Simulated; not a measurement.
## Single-point calculation of TiSi2 (part 1 of 2)

- system: TiSi2 (slab, 24 atoms in the cell)
- method: DFT r2SCAN, scalar-relativistic, plane waves, PAW, no spin polarisation

The structure derives from a Materials Project entry. It belongs to a series of runs on one base structure; here: (1 1 0) slab cut from the bulk. Figures and captions count atoms from 1; the log counts them from 0 in places.

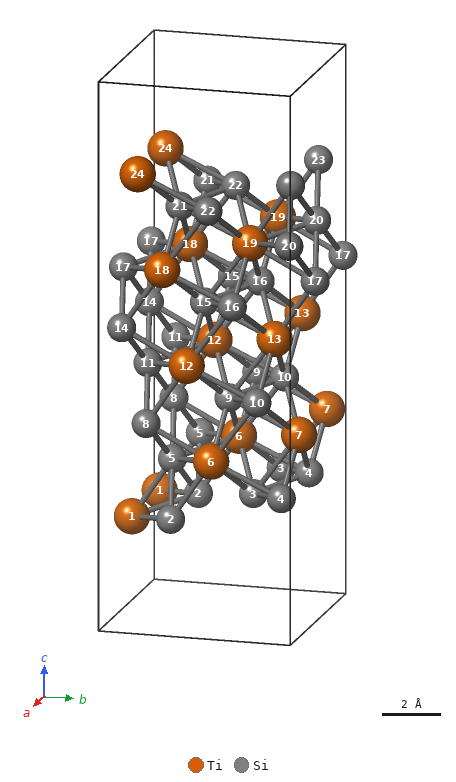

*The structure as given in the input (ball-and-stick view of the 2 × 1 repeat of the cell, with the vacuum cut short, seen slightly off an axis; atoms are numbered from 1 in the order of the input). An atom can appear more than once, as a periodic image.*

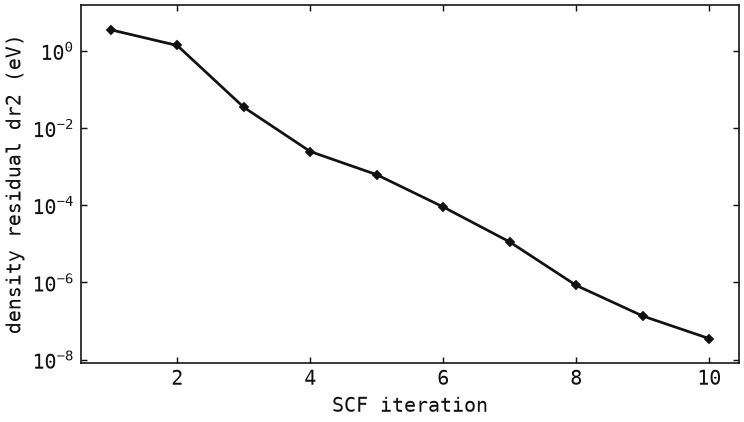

*Convergence of the self-consistent field: density residual dr2 against the SCF iteration.*

The residual falls at every step.

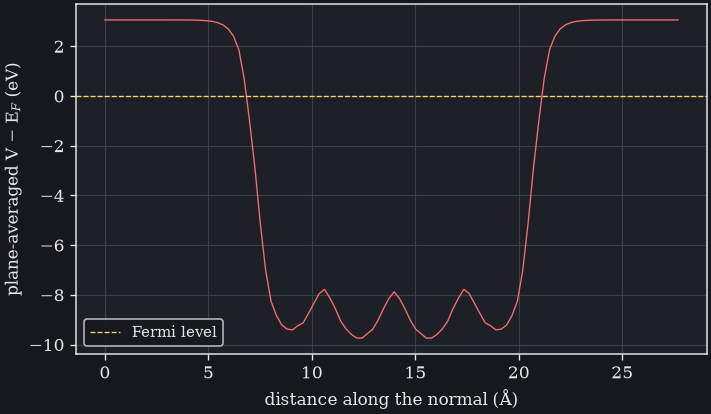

*Plane average of the electrostatic potential energy of an electron across the cell, from the Fermi level.*

The vacuum level lies 3.06 eV above the Fermi level.

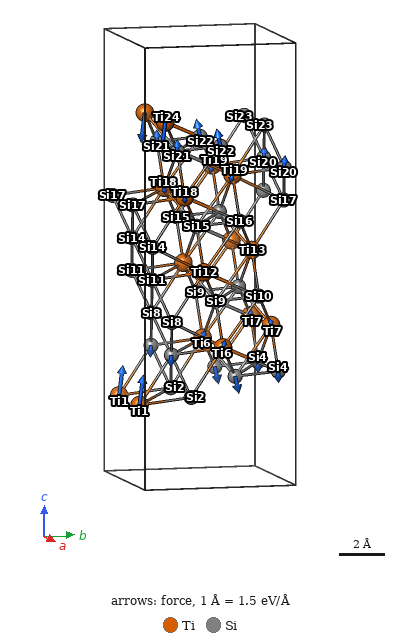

*Forces on the atoms as blue arrows (ball-and-stick view of the 2 × 1 repeat of the cell, with the vacuum cut short, seen slightly off an axis; atoms are numbered from 1 in the order of the input); the smallest are left out.*

The largest act on Ti1, Ti24 (2.09 eV/Å); Si3, Si22 (1.25 eV/Å); Si5, Si20 (0.85 eV/Å); Si4, Si21 (0.83 eV/Å). The geometry is not a stationary point of this energy.

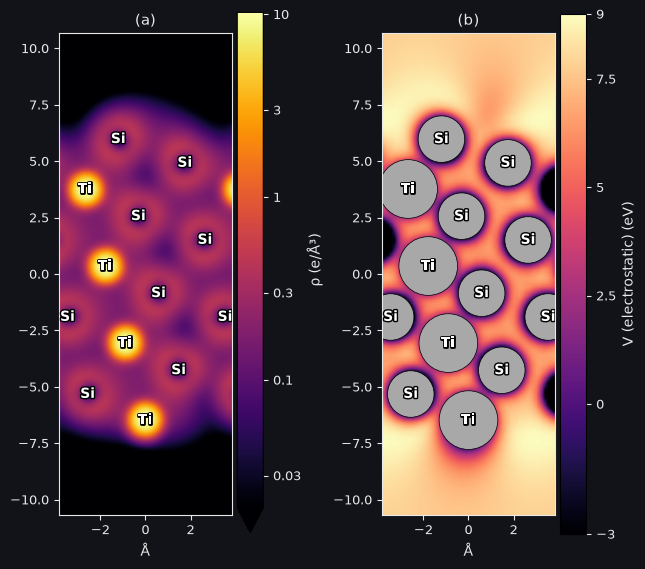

*(a) valence pseudo-density; (b) electrostatic potential (local pseudopotential plus Hartree) felt by an electron on the (100) plane of the calculation cell, a cut from vacuum to vacuum. Grey discs, where drawn, cover atomic cores.*

The section cuts through Ti and Si sites. Ti–Si (2.66 Å): ρ is about 0.3 e/Å³ halfway. Ti–Si (2.81 Å): the density is about 0.24 e/Å³ at the midpoint. The density dies away to nearly zero in the vacuum. The fields are those of the smooth PAW valence density.

These pictures come from the run below.

**The input**
```yaml
crystal:
  lattice:
    - [3.5645615983, 0.0, 0.0]
    - [0.0, 6.9820058057, 0.0]
    - [0.0, 0.0, 27.9512252876]
  atoms:
    - { symbol: Ti, position: [0.25, 0.0654771039, 0.2683245519] }
    - { symbol: Si, position: [0.75, 0.3400302006, 0.2862347988] }
    - { symbol: Si, position: [0.25, 0.6992952073, 0.3096711579] }
    - { symbol: Si, position: [0.75, 0.9176243776, 0.3239136829] }
    - { symbol: Si, position: [0.25, 0.2768893843, 0.3473500421] }
    - { symbol: Ti, position: [0.75, 0.551442481, 0.365260289] }
    - { symbol: Ti, position: [0.25, 0.9377836322, 0.3904629383] }
    - { symbol: Si, position: [0.75, 0.2123367289, 0.4083731852] }
    - { symbol: Si, position: [0.25, 0.5716017356, 0.4318095443] }
    - { symbol: Si, position: [0.75, 0.7899309059, 0.4460520693] }
    - { symbol: Si, position: [0.25, 0.1491959126, 0.4694884284] }
    - { symbol: Ti, position: [0.75, 0.4237490093, 0.4873986754] }
    - { symbol: Ti, position: [0.25, 0.8100901605, 0.5126013246] }
    - { symbol: Si, position: [0.75, 0.0846432572, 0.5305115716] }
    - { symbol: Si, position: [0.25, 0.4439082639, 0.5539479307] }
    - { symbol: Si, position: [0.75, 0.6622374342, 0.5681904557] }
    - { symbol: Si, position: [0.25, 0.0215024409, 0.5916268148] }
    - { symbol: Ti, position: [0.75, 0.2960555376, 0.6095370617] }
    - { symbol: Ti, position: [0.25, 0.6823966888, 0.634739711] }
    - { symbol: Si, position: [0.75, 0.9569497855, 0.6526499579] }
    - { symbol: Si, position: [0.25, 0.3162147923, 0.6760863171] }
    - { symbol: Si, position: [0.75, 0.5345439625, 0.6903288421] }
    - { symbol: Si, position: [0.25, 0.8938089692, 0.7137652012] }
    - { symbol: Ti, position: [0.75, 0.1683620659, 0.7316754481] }
basis:
  ecutwfc: 500
kpoints:
  mp_grid: { grid: [10, 5, 1] }
hamiltonian:
  xc: r2scan
scf:
  occupations: { method: gaussian, width: 0.1 }
output:
  forces: true
  stress: true
  eigenvalues: true
  write_density: true
  write_potential: true
  elf: true
  volumetric_format: npy
efield:
  axis: 3
  dipole_correction: true
  ramp_width: 0.04
```

Command:
```bash
dft run input.yaml --threads 2 --pin off --max-ram 5120MiB --backend cpu --events-out ev --progress --plain --runs-dir out
```

**What the program printed**
```
Engine: dft, x86_64-unknown-linux-gnu
Pseudopotentials: kind: paw
Pseudopotential: Ti, paw, valence charge 12, recommended cutoff 500 eV (meta_gga), Ti.paw
Pseudopotential: Si, paw, valence charge 4, recommended cutoff 500 eV (meta_gga), Si.paw
Functional definition: r2SCAN
  parameter k0 = 0.174
  parameter k1 = 0.065
  parameter a1 = 4.9479
  exchange = r2scan_x(k0 = k0, k1 = k1, a1 = a1)
  correlation = r2scan_c
Crystal: 24 atoms, lattice volume = 695.644 Å³
Basis set: ecut = 500 eV, 17729 PW (Γ), exchange–correlation on 108×216×864 points (64 copies of the dense FFT grid, shifted against one another)
Bands: 104, of which v1, the nominal top of the filled ones, is band 80 counted from 1 (79 counted from 0)
Symmetry: 2 space group operations
k-points: 18 of 50 (time reversal used)
Non-local potential: Ti, projectors of the file, l = 0: 3, l = 1: 2, l = 2: 3, l = 3: 1
Non-local potential: Si, projectors of the file, l = 0: 2, l = 1: 2, l = 2: 2
PAW form: soft (Blöchl's): semilocal exchange-correlation on the pseudo side does not see the compensation charge
PAW frozen core: Ti, regenerated for the run's functional (the file was generated under x = pbe(κ = 0.804, μ = 0.2195149727645171), c = pbe(β = 0.06672455060314922))
PAW frozen core: Si, regenerated for the run's functional (the file was generated under x = pbe(κ = 0.804, μ = 0.2195149727645171), c = pbe(β = 0.06672455060314922))
PAW one-centre angular grid: Ti, 590 points (default); XC on 160 Gauss nodes
PAW one-centre angular grid: Si, 302 points (default); XC on 160 Gauss nodes
Initial density: superposition of atomic densities (neutral atoms: chi_scale 0, normalization atom), corrected by the library's trained network
Initial wavefunctions: pseudopotential atomic-orbital guess
Functional: x = r2scan, c = r2scan; τ floored in thin density (d = 2e-4 eV/Å³)
```

The r2SCAN single point behind this (24 atoms in its input) took 2.1 min of wall time on 2 threads of Intel Xeon 6975P-C (Granite Rapids), with a peak memory of 3 GiB. The host was shared, so the time is rough. The program was a development build.
